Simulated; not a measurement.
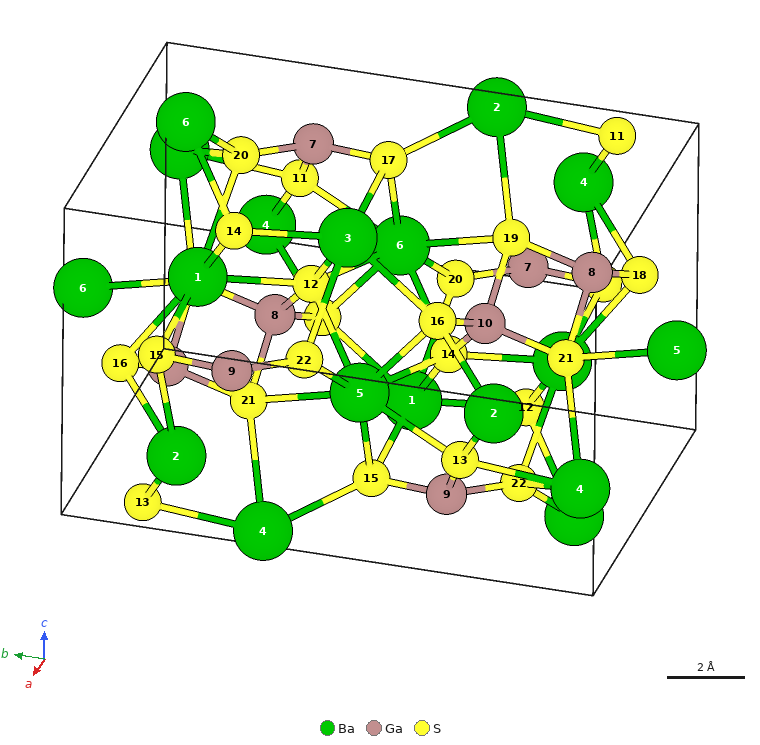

Fig. 1: The input geometry (ball-and-stick view of the cell 2 times as large as that of the calculation, set on its symmetry axes, seen at an oblique angle; atoms are numbered from 1 in the order of the input).

## Run report: Ba₃Ga₂S₆, field-gradient calculation (part 1 of 2)

Ba₃Ga₂S₆ (22 atoms in the cell), computed with DFT, PBE, plane waves, PAW, no spin polarisation.

The structure derives from an entry of the Crystallography Open Database. Some settings of this run were made unusual or wrong on purpose. Figures and captions count atoms from 1; the log counts them from 0 in places.

What the program printed
```
Warning: crystal.symmetry: narrowed to the stabiliser of the k-point mesh — unitary ops 4 → 2; excluded 2 operations that carry a point of the 4×3×4 mesh (shift [0, 0, 0]) off the mesh (the run samples exactly the mesh kpoints.mp_grid names, as under crystal.symmetry.detect: false, and its converged state has the mesh's symmetry, not the crystal's; ε∞, the Born charges and the force constants of a linear response (`dielectric:` by the response, `phonons.method: dfpt`) are averaged over those of the crystal's operations that the state keeps within a tolerance, where `mesh_tensors`, `unaveraged_element` or `gamma_mean_max_change_ev_ang2` stands beside them; a row that `dielectric.field_direction` solves alone is averaged likewise, with nothing beside; a Γ-centred mesh of equal divisions is mapped onto itself by every operation and keeps the whole group, as does a half-shifted one under kpoints.further_shifts: images)
Ba: output.efg is read without spin–orbit coupling, which moves field gradients at and beside such atoms by some per cent and up to a factor of two; PAW files take it under magnetization.noncollinear and magnetization.spin_orbit
Engine: dft, aarch64-unknown-linux-gnu
Pseudopotentials: kind: paw
Pseudopotential: Ba, paw, valence charge 10, recommended cutoff 420 eV (normal), Ba.paw
Pseudopotential: Ga, paw, valence charge 13, recommended cutoff 420 eV (normal), Ga.paw
Pseudopotential: S, paw, valence charge 6, recommended cutoff 420 eV (normal), S.paw
Functional definition: PBE
  parameter kappa = 0.804
  parameter beta = 0.06672455060314922
  exchange = pbe_x(kappa = kappa, mu = beta*pi^2/3)
  correlation = pbe_c(beta = beta)
Crystal: 22 atoms, lattice volume = 593.662 Å³
Basis set: ecut = 420 eV, 11611 PW (Γ), exchange–correlation on 120×120×128 points (8 copies of the dense FFT grid, shifted against one another)
Bands: 114, of which v1, the nominal top of the filled ones, is band 92 counted from 1 (91 counted from 0)
Symmetry: 2 space group operations
k-points: 26 of 48
Non-local potential: Ba, projectors of the file, l = 0: 3, l = 1: 2, l = 2: 2, l = 3: 2
Non-local potential: Ga, projectors of the file, l = 0: 2, l = 1: 2, l = 2: 3, l = 3: 1
Non-local potential: S, projectors of the file, l = 0: 2, l = 1: 2, l = 2: 2
PAW form: soft (Blöchl's): semilocal exchange-correlation on the pseudo side does not see the compensation charge
PAW one-centre angular grid: Ba, 194 points (default); XC on 64 Gauss nodes
PAW one-centre angular grid: Ga, 590 points (default); XC on 64 Gauss nodes
PAW one-centre angular grid: S, 110 points (default); XC on 64 Gauss nodes
Initial density: superposition of atomic densities (neutral atoms: chi_scale 0, normalization atom), corrected by the library's trained network
Initial wavefunctions: pseudopotential atomic-orbital guess
Functional: x = pbe(κ = 0.804, μ = 0.2195149727645171), c = pbe(β = 0.06672455060314922)
SCF iter   1: F=—  HF=-61688.094208 eV  |F-HF|=—  |Δ(HF+E_count)|=         —  Δρ=1.11e-3  dr2=9.36e-3  ethr=1.77e-3  ⟨swp⟩=8.0  Hψ=14868  notcnv=0  defer=118
preconditioner: auto → Resta (q_TF=auto, 2.244 Å⁻¹)  ε∞=3.6  [insulator: Δε(μ)=2.663 eV  Ē_g=12.451 eV  σ=0.020 eV  W_gap=1.00  n_scr=112 (ndim 8)  ℏωp=20.0 eV  f_vac=0.020  D(μ)=0.00/eV (n_scr^D=0)  ε∞_Penn≈3.6]
SCF iter   2: F=—  HF=-61688.094997 eV  |F-HF|=—  |Δ(HF+E_count)|=   7.89e-4  Δρ=6.17e-4  dr2=2.36e-3  ethr=5.09e-6  ⟨swp⟩=2.4  Hψ=5977  notcnv=0  defer=413
SCF iter   3: F=—  HF=-61688.096479 eV  |F-HF|=—  |Δ(HF+E_count)|=   1.48e-3  Δρ=1.88e-4  dr2=2.52e-4  ethr=1.28e-6  ⟨swp⟩=2.0  Hψ=3988  notcnv=0  defer=413
SCF iter   4: F=—  HF=-61688.096616 eV  |F-HF|=—  |Δ(HF+E_count)|=   1.37e-4  Δρ=4.99e-5  dr2=1.98e-5  ethr=1.37e-7  ⟨swp⟩=2.0  Hψ=4145  notcnv=0  defer=413
SCF iter   5: F=—  HF=-61688.096955 eV  |F-HF|=—  |Δ(HF+E_count)|=   3.39e-4  Δρ=1.34e-5  dr2=1.65e-6  ethr=1.08e-8  ⟨swp⟩=2.2  Hψ=4303  notcnv=0  defer=413
SCF iter   6: F=—  HF=-61688.096957 eV  |F-HF|=—  |Δ(HF+E_count)|=   1.67e-6  Δρ=7.90e-6  dr2=3.84e-7  ethr=8.98e-10  ⟨swp⟩=2.0  Hψ=4770  notcnv=0  defer=413
SCF iter   7: F=-61688.096957 eV  HF=-61688.096957 eV  |F-HF|=2.90e-8  |Δ(HF+E_count)|=   6.94e-8  Δρ=3.23e-6  dr2=7.15e-8  ethr=5.43e-11  ⟨swp⟩=12.6  Hψ=16362  notcnv=0
SCF 1 converged in 7 iterations: F = -61688.096957 eV  dr2 = 7.15e-8
  greatest PAW one-centre occupation: 0.995 electrons in one spin orbital (limit 2), on the Ga atom at site 9 (counted from 0), in its partial waves of l = 2
```

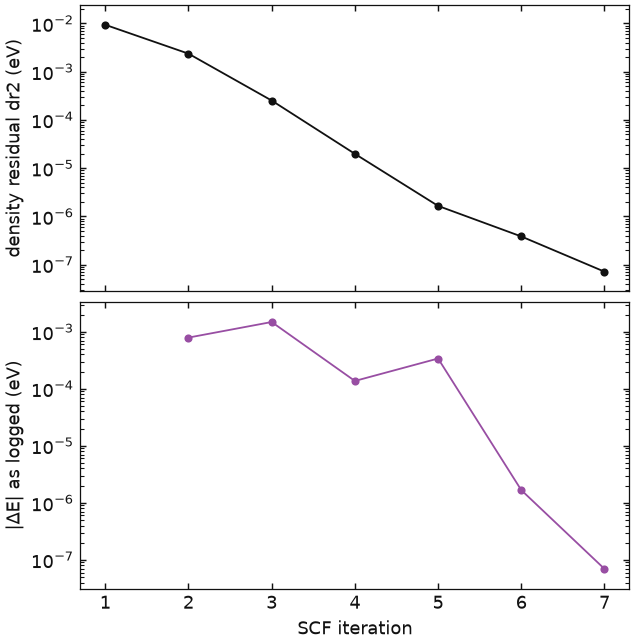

Fig. 2: Convergence of the self-consistent field: density residual dr2 and size of the energy change against the SCF iteration. The residual falls at every step.

```
SCF converged after 7 iterations
Free energy (F): -61688.096957 eV
Harris-Foulkes:  -61688.096957 eV  (|F-HF|=2.90e-8)
Internal energy: -61688.096957 eV  (E = F + TS)
E sigma→0 (E₀):  -61688.096957 eV
Fermi energy:    7.414636 eV
--- Per-component energies (eV) ---
  E_band       = -595.703340
  E_kinetic    = 2764.210921
  E_local      = -13674.155612  (includes V_loc(G=0)·N_el)
  E_nonlocal   = 2390.604024
  E_hartree    = 5983.645967
  E_xc         = -2458.557314
  E_vxc        = -2106.109355  (∫ρ·V_xc dr)
  E_paw        = -46524.997603  (= ΣΔE_a)
  E_vpaw       = -1937.527259  (= ΣTr[D̂ρ^β])
  E_aug_tail   = -0.000475  (compensation charges beyond the density's cutoff)
  E_ewald      = -10168.846865
  E_smearing   = -0.000000  (= −TS)
  E_closure    = -0.000000  (closes the sum)
  Σ components = -61688.096957   (vs F -61688.096957, Δ=0.00e0)
--- Forces (eV/Å), atoms counted from 1 ---
  atom   1  Ba     0.00877880     0.01814458    -0.00436465
  atom   2  Ba    -0.00880142     0.01818964     0.00442343
  atom   3  Ba    -0.00877880    -0.01814458     0.00436465
  atom   4  Ba     0.00880142    -0.01818964    -0.00442343
  atom   5  Ba    -0.00002550    -0.02928489    -0.00000366
  atom   6  Ba     0.00002550     0.02928489     0.00000366
  atom   7  Ga    -0.04224202    -0.00869970     0.01114471
  atom   8  Ga     0.04221692    -0.00870588    -0.01114788
  atom   9  Ga     0.04224202     0.00869970    -0.01114471
  atom  10  Ga    -0.04221692     0.00870588     0.01114788
  atom  11  S      0.19150454    -0.01580277     0.03081320
  atom  12  S     -0.19147118    -0.01580901    -0.03082926
  atom  13  S     -0.19150454     0.01580277    -0.03081320
  atom  14  S      0.19147118     0.01580901     0.03082926
  atom  15  S      0.11054113     0.11365578     0.08559471
  atom  16  S     -0.11055060     0.11362881    -0.08559217
  atom  17  S     -0.11054113    -0.11365578    -0.08559471
  atom  18  S      0.11055060    -0.11362881     0.08559217
  atom  19  S     -0.07122852     0.09771655     0.14024573
  atom  20  S      0.07124901     0.09770710    -0.14026609
  atom  21  S      0.07122852    -0.09771655    -0.14024573
  atom  22  S     -0.07124901    -0.09770710     0.14026609
  max |Σ_I F_I| component: 1.39e-17 eV/Å
--- Stress (GPa, compression-positive) ---
        1.244185       0.000065       0.048584
        0.000065       1.203790       0.000035
        0.048584       0.000035       1.266880
  P = ⅓ Tr σ = 1.2383 GPa (12.383 kbar)
--- PAW observables at the nuclei: V_zz in 10²¹ V/m², potentials from the cell's mean, atoms counted from 1 ---
  atom   1  Ba V_zz =    +6.899316   η = 0.3904   by run symmetry: allowed   C_q = +39.3706 MHz
            electrostatic potential = -9620.983474 V   contact ρ = 2065459.745563 e/Å³
  atom   2  Ba V_zz =    +6.899104   η = 0.3906   by run symmetry: allowed   C_q = +39.3694 MHz
            electrostatic potential = -9620.983482 V   contact ρ = 2065459.745164 e/Å³
  atom   3  Ba V_zz =    +6.899316   η = 0.3904   by run symmetry: allowed   C_q = +39.3706 MHz
            electrostatic potential = -9620.983474 V   contact ρ = 2065459.745563 e/Å³
  atom   4  Ba V_zz =    +6.899104   η = 0.3906   by run symmetry: allowed   C_q = +39.3694 MHz
            electrostatic potential = -9620.983482 V   contact ρ = 2065459.745164 e/Å³
  atom   5  Ba V_zz =    +8.037223   η = 0.7843   by run symmetry: allowed   C_q = +45.8641 MHz
            electrostatic potential = -9621.606688 V   contact ρ = 2065460.337380 e/Å³
  atom   6  Ba V_zz =    +8.037223   η = 0.7843   by run symmetry: allowed   C_q = +45.8641 MHz
            electrostatic potential = -9621.606688 V   contact ρ = 2065460.337380 e/Å³
  atom   7  Ga V_zz =    +5.574407   η = 0.7798   by run symmetry: allowed   C_q = +14.4224 MHz
            electrostatic potential = -4130.082720 V   contact ρ = 187407.719475 e/Å³
  atom   8  Ga V_zz =    +5.574348   η = 0.7797   by run symmetry: allowed   C_q = +14.4222 MHz
            electrostatic potential = -4130.082357 V   contact ρ = 187407.720281 e/Å³
  atom   9  Ga V_zz =    +5.574407   η = 0.7798   by run symmetry: allowed   C_q = +14.4224 MHz
            electrostatic potential = -4130.082720 V   contact ρ = 187407.719475 e/Å³
  atom  10  Ga V_zz =    +5.574348   η = 0.7797   by run symmetry: allowed   C_q = +14.4222 MHz
            electrostatic potential = -4130.082357 V   contact ρ = 187407.720281 e/Å³
  atom  11  S  V_zz =   +10.077766   η = 0.2843   by run symmetry: allowed   C_q = -16.9113 MHz
            electrostatic potential = -1634.566095 V   contact ρ = 19765.896466 e/Å³
  atom  12  S  V_zz =   +10.077395   η = 0.2843   by run symmetry: allowed   C_q = -16.9107 MHz
            electrostatic potential = -1634.566077 V   contact ρ = 19765.896512 e/Å³
  atom  13  S  V_zz =   +10.077766   η = 0.2843   by run symmetry: allowed   C_q = -16.9113 MHz
            electrostatic potential = -1634.566095 V   contact ρ = 19765.896466 e/Å³
  atom  14  S  V_zz =   +10.077395   η = 0.2843   by run symmetry: allowed   C_q = -16.9107 MHz
            electrostatic potential = -1634.566077 V   contact ρ = 19765.896512 e/Å³
  atom  15  S  V_zz =   +10.082370   η = 0.0317   by run symmetry: allowed   C_q = -16.9191 MHz
            electrostatic potential = -1634.441293 V   contact ρ = 19766.561956 e/Å³
  atom  16  S  V_zz =   +10.083021   η = 0.0317   by run symmetry: allowed   C_q = -16.9202 MHz
            electrostatic potential = -1634.441309 V   contact ρ = 19766.561946 e/Å³
  atom  17  S  V_zz =   +10.082370   η = 0.0317   by run symmetry: allowed   C_q = -16.9191 MHz
            electrostatic potential = -1634.441293 V   contact ρ = 19766.561956 e/Å³
  atom  18  S  V_zz =   +10.083021   η = 0.0317   by run symmetry: allowed   C_q = -16.9202 MHz
            electrostatic potential = -1634.441309 V   contact ρ = 19766.561946 e/Å³
  atom  19  S  V_zz =    -8.351105   η = 0.2766   by run symmetry: allowed   C_q = +14.0139 MHz
            electrostatic potential = -1634.020008 V   contact ρ = 19767.326736 e/Å³
  atom  20  S  V_zz =    -8.351553   η = 0.2767   by run symmetry: allowed   C_q = +14.0146 MHz
            electrostatic potential = -1634.020036 V   contact ρ = 19767.326765 e/Å³
  atom  21  S  V_zz =    -8.351105   η = 0.2766   by run symmetry: allowed   C_q = +14.0139 MHz
            electrostatic potential = -1634.020008 V   contact ρ = 19767.326736 e/Å³
  atom  22  S  V_zz =    -8.351553   η = 0.2767   by run symmetry: allowed   C_q = +14.0146 MHz
            electrostatic potential = -1634.020036 V   contact ρ = 19767.326765 e/Å³
--- Band table (eV; the first three rows and the last of 26) ---
```

Time and hardware: of two timed runs behind this (inputs of 22 atoms), the shorter took 1.9 min of wall time and the longer 2.8 min, on one thread of Arm Neoverse V2. Launch command: `dft run input.yaml --threads 1 --pin off --max-ram 3072MiB --backend cpu --events-out ev --progress --plain --runs-dir out`. The hosts were shared, so the times are rough. The program was a development build.
